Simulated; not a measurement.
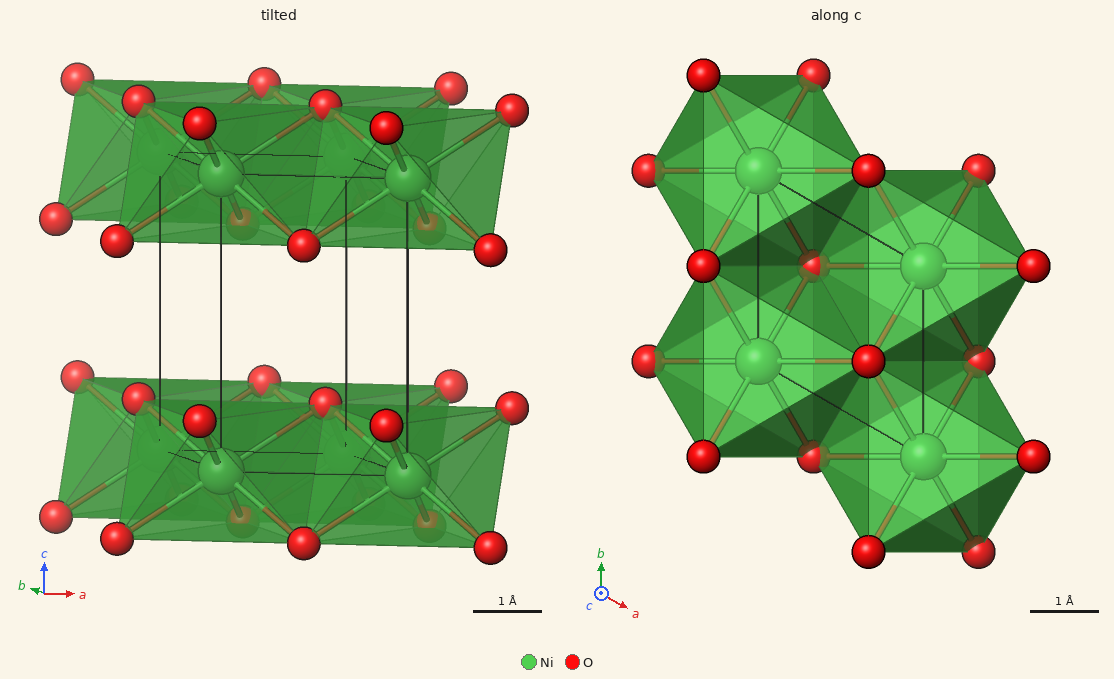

We look at a polyhedral model of the crystal slightly off an axis and along the c axis. The edges of the conventional unit cell are marked. A few atoms beyond the faces are included. Cell: a = 2.81 Å, b = 2.81 Å, c = 4.43 Å, α = 90.00°, β = 90.00°, γ = 120.00°.

It goes back to a structure listed in the Materials Project. Earlier steps of the study may have refined or changed the cell and positions. It was run through an electronic-structure code as a DFT input.

In words:

Answer. The material is NiO2. The structure has P-3m1 (No. 164) symmetry and a primitive hexagonal lattice. Type of structure: cadmium iodide (CdI₂, 1T) type. It has 3 atoms to the cell (1 Ni, 2 O). The polyhedra are NiO6 octahedra; they share edges. About every Ni there are six O in a distorted octahedral arrangement at about 1.9 Å. The neighbours of O are three Ni in a trigonal pyramidal arrangement at about 1.9 Å.

Level of theory and settings: DFT PBE+D3(BJ), scalar-relativistic, plane waves, PAW, a cutoff energy of 420 eV, k-grid 12×12×6, Gaussian smearing of 0.02 eV, no spin polarisation (a spin-restricted run, not always the ground state).

What is the band gap, if any?

Answer. A semiconductor at this level, with a gap of 0.91 eV, indirect.

What does a Bader analysis give?

Answer. Ni +1.43 e; O -0.72 e.

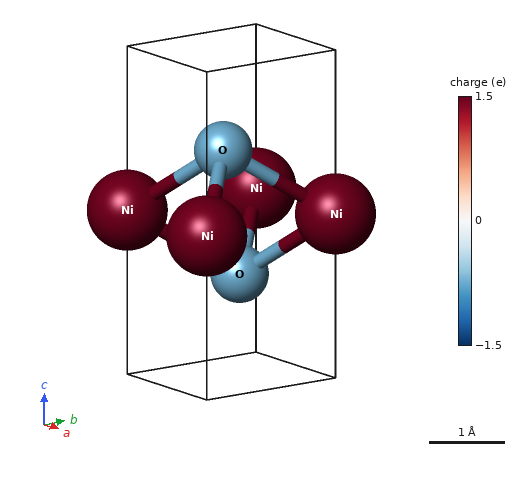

The atoms coloured by those charges. The run's cell of 3 atoms is drawn, so axes and origin can differ from the first picture.

Is this the optimised geometry for these settings?

Answer. Yes. All forces vanish to within 0.01 eV/Å. The pressure is 0.0 GPa, close to zero.

Timing: a run of the PBE+D3(BJ) single point behind this (3 atoms in its input) took 67 s of wall time on one thread of Intel Xeon at 2.5 GHz (Skylake/Cascade Lake), with a peak memory of 0.4 GiB. Command: `dft run input.yaml --threads 1 --pin off --max-ram 2560MiB --backend cpu --events-out ev --progress --plain --runs-dir out`. The host was shared, so the time is rough. The program was a development build.
